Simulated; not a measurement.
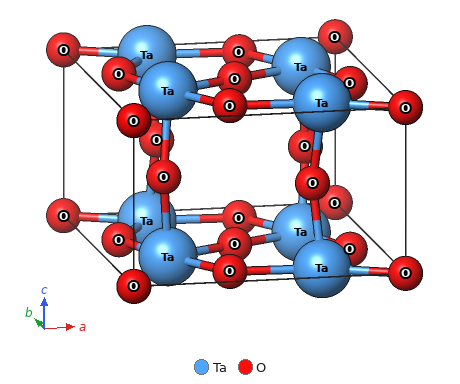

The image is a ball-and-stick drawing of a crystal, viewed slightly off an axis. The conventional unit cell is outlined; an atom on or near a face, edge or corner is repeated at each equivalent position.

Cell: a = 6.20 Å, b = 7.33 Å, c = 3.79 Å, α = 90.00°, β = 90.00°, γ = 90.00°.

Q: Which compound is drawn?

A: Ta₂O₅. The cell holds 4 Ta, 10 O, counting shared atoms by their share.

Q: What is the Hermann-Mauguin symbol of the space group?

A: Pbam (No. 55), with Ta on 4g, O on 4h, O on 2a and O on 4g.

Q: Does the bonding give isolated units, chains, sheets or a framework?

A: The bonds build a three-dimensional framework.

Its origin is a structure listed in the Materials Project. Earlier steps of the study, as a rule a relaxation of our own, may have changed the cell and positions, so they can lie some per cent off the listed ones. An electronic-structure calculation with the program was run on it.

The run behind this (14 atoms in its input, 2 SCF iterations) took 48 s (wall time) on 4 threads of virtual AMD Turin (Zen 5), with a peak memory of 0.92 GiB. The host was shared, so the time is rough. The program was a development build.
